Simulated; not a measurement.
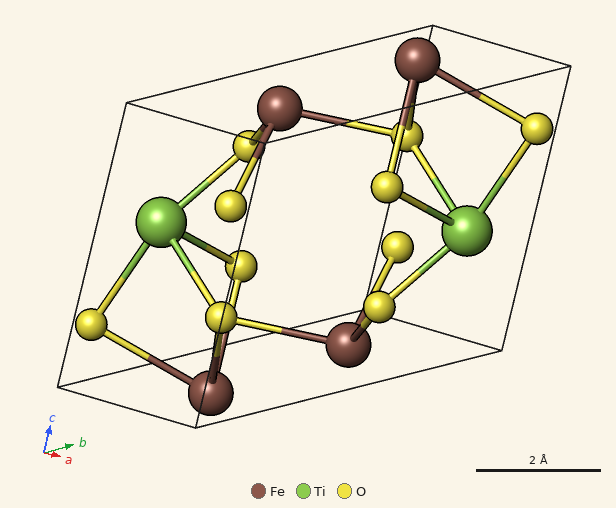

The crystal in a ball-and-stick representation, seen slightly off an axis. The parallelepiped is the cell (the run's own, in a reduced setting).

```xyz
10
Lattice="5.1405 0.0000 0.0000 2.5702 -4.4518 0.0000 2.5702 -1.4839 -4.7454" Properties=species:S:1:pos:R:3 pbc="T T T"
Fe    5.1405   -2.9678   -4.4309
Fe    5.1405   -2.9678   -0.3144
Ti    2.5702   -1.4839   -2.6605
Ti    7.7107   -4.4518   -2.0849
O     4.1418   -1.3795   -1.2597
O     4.2643   -4.6269   -1.2597
O     7.0153   -2.8971   -1.2597
O     6.1391   -4.5562   -3.4857
O     6.0166   -1.3088   -3.4857
O     3.2656   -3.0386   -3.4857
```

Method used: DFT, PAW plane waves, PBE+U. It ran with a basis cut at 420 eV, k-points about 0.37 Å⁻¹ apart, Fermi-Dirac smearing of 0.026 eV, U_eff = 2.74 eV on Fe d, U_eff = 2.34 eV on Ti d, collinear spins.

Q: Which sites are magnetic, and in what arrangement?

A: In the lowest state found: ferromagnetic (within this cell). Site moments: 2 Fe +3.4 μB. The net spin moment of the whole cell is 8.0 μB, including what lies between the atoms and on sites without an arrow.

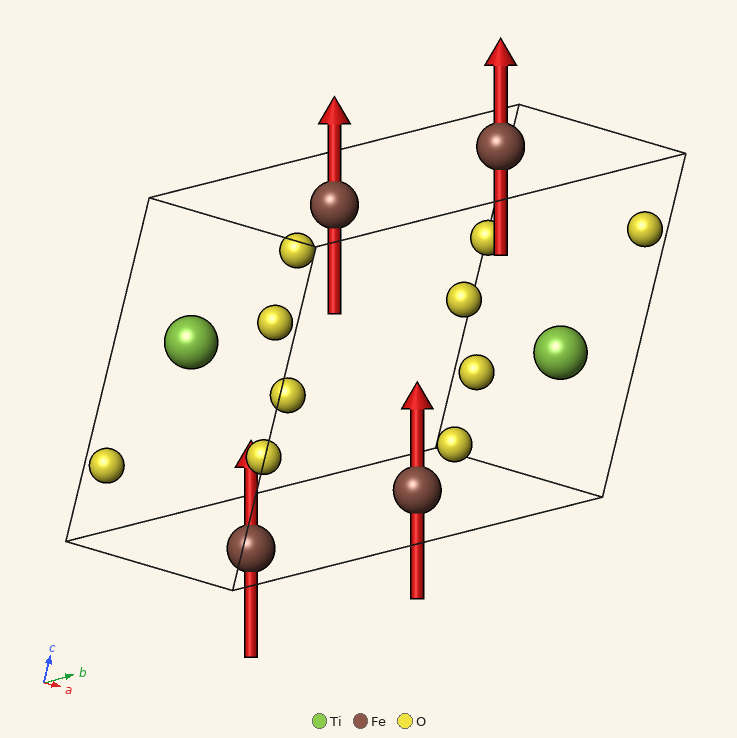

Arrows are the site magnetic moments above 0.25 μB (those induced on non-metal atoms are left out); longer means larger, and red and blue are up and down (without spin-orbit coupling the axis itself is arbitrary).

The model is a structure as deposited in the Crystallography Open Database, scaled to 103.1 % of the listed volume; its atoms and cell weren't optimised. It was run through an electronic-structure code as a DFT input.

The run behind this (10 atoms in its input) needed 97 s of wall time on 2 threads (processor not recorded). The program was a development build.
